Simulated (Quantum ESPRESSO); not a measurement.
## A series of single points on ZrO2

System: ZrO2 (Fm-3m, 3 atoms in the cell).
Method: Kohn-Sham DFT of a periodic cell, rev-vdW-DF2, PseudoDojo 0.4.1 SR PBE standard, no spin polarisation (Quantum ESPRESSO 7.5).

The 7 runs differ only in the geometry, by an even scaling of the cell at fixed fractional positions. The structure derives from a Materials Project entry.

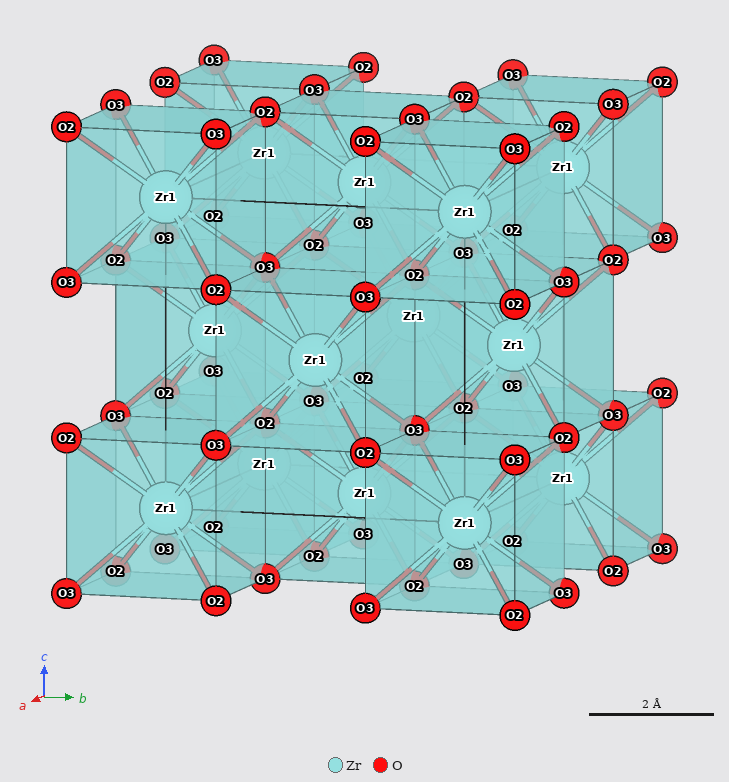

Figure 1. The structure of run 4 (polyhedral view of the cell 4 times as large as that of the calculation, set on its symmetry axes, seen slightly off an axis; polyhedra are completed across the faces of the cell; atoms are numbered from 1 in the order of the input).

## Input of run 4
```
&CONTROL
  calculation = 'scf'
  prefix = 'pwscf'
  outdir = './tmp'
  pseudo_dir = './pseudo'
  tprnfor = .true.
  tstress = .true.
  disk_io = 'nowf'
/
&SYSTEM
  ibrav = 0
  nat = 3
  ntyp = 2
  ecutwfc = 84
  nbnd = 19
  input_dft = 'vdw-df2-b86r'
  occupations = 'smearing'
  smearing = 'fd'
  degauss = 0.00367493
/
&ELECTRONS
  conv_thr = 6d-10
  electron_maxstep = 120
  mixing_beta = 0.5
/
ATOMIC_SPECIES
Zr    91.2240 Zr.upf
O     15.9990 O.upf
CELL_PARAMETERS angstrom
   0.0000000000    2.5450727058    2.5450727058
   2.5450727058    0.0000000000    2.5450727058
   2.5450727058    2.5450727058    0.0000000000
ATOMIC_POSITIONS crystal
Zr     0.0000000000    0.0000000000    0.0000000000
O      0.7500000000    0.7500000000    0.7500000000
O      0.2500000000    0.2500000000    0.2500000000
K_POINTS automatic
9 9 9 0 0 0
```

Command:
```bash
OMP_NUM_THREADS=1 pw.x -in pw.in > pw.out
```

Run 5 differs from it as follows:
```diff
-   0.0000000000    2.5450727058    2.5450727058
-   2.5450727058    0.0000000000    2.5450727058
-   2.5450727058    2.5450727058    0.0000000000
+   0.0000000000    2.5619279831    2.5619279831
+   2.5619279831    0.0000000000    2.5619279831
+   2.5619279831    2.5619279831    0.0000000000
```

## Results, with one run withheld

| run | volume per atom (Å³) | free energy per atom, from the lowest run given (meV) | pressure (GPa) | gap on the mesh (eV) |
| --- | --- | --- | --- | --- |
| 1 | 10.331 | 36.09 | 17.89 | 3.56 |
| 2 | 10.551 | 15.98 | 11.47 | 3.50 |
| 3 | 10.770 | 4.22 | 5.69 | 3.44 |
| 4 | 10.990 | 0.00 | 0.47 | 3.38 |
| 5 | 11.210 | ? | ? | ? |
| 6 | 11.430 | 11.26 | −8.46 | 3.27 |
| 7 | 11.650 | 25.45 | −12.27 | 3.21 |

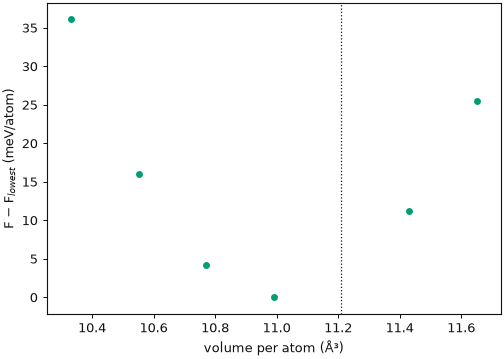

Figure 2. Free energy per atom of the runs given; the dotted line marks run 5.

What should run 5 give?

A cubic polynomial in V^(−2/3) (the Birch–Murnaghan form), fitted to the 6 runs given, misses them by at most 0.02 meV per atom. With x = V^(−2/3) − 0.20295 Å⁻², it reads F = 0.36865 + 868.05 x + 4.6486e+05 x² + 2.716e+05 x³ (meV per atom). At run 5 it gives 2.56 meV per atom, and the run itself gives 2.57. The slope of the fit gives a pressure −dF/dV of −4.17 GPa there, and the run prints −4.23 GPa. The two needn't agree exactly: the fit is approximate, and the printed stress carries an error of its own. The fit has its minimum at 11.013 Å³ per atom, where V d²F/dV² gives 245 GPa: the bulk modulus at this level, since symmetry fixes the shape and the positions. The gap on the mesh goes, without turning, from 3.56 eV in run 1 to 3.21 eV in run 7; run 5 has 3.33 eV. These are gaps of this functional on this mesh, which can miss the band edges; they aren't the measured gap.

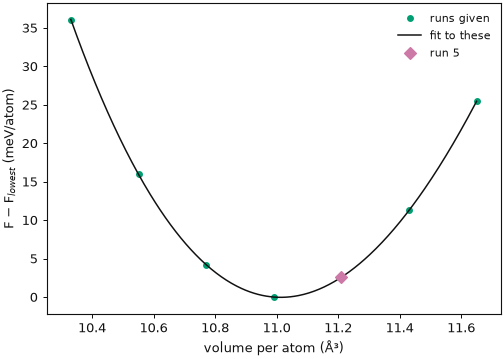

Figure 3. The fit and the withheld run.

## Some lines of the output (run 5)
```
[...]
     total energy              =    -167.57923657 Ry
     total energy              =    -167.86334708 Ry
     total energy              =    -167.96097768 Ry
     total energy              =    -167.96459735 Ry
     total energy              =    -167.96460579 Ry
     total energy              =    -167.96470899 Ry
     total energy              =    -167.96467407 Ry
     total energy              =    -167.96468642 Ry
     total energy              =    -167.96468647 Ry
     the Fermi energy is    13.3516 ev
!    total energy              =    -167.96468647 Ry
     The total energy is F=E-TS. E is the sum of the following terms:
     Computing stress (Cartesian axis) and pressure
          total   stress  (Ry/bohr**3)                   (kbar)     P=      -42.26
```

Notes: Also noted for this run: potentials made for another functional. Points of doubt noted for this run: potentials made for another functional.

Cost: 7 timed runs behind this (rev-vdW-DF2 single point; inputs of 3 atoms) took 89 s to 1.7 min of wall time each (median 90 s), on one thread of Arm Neoverse V1. The hosts were shared, so the times are rough.
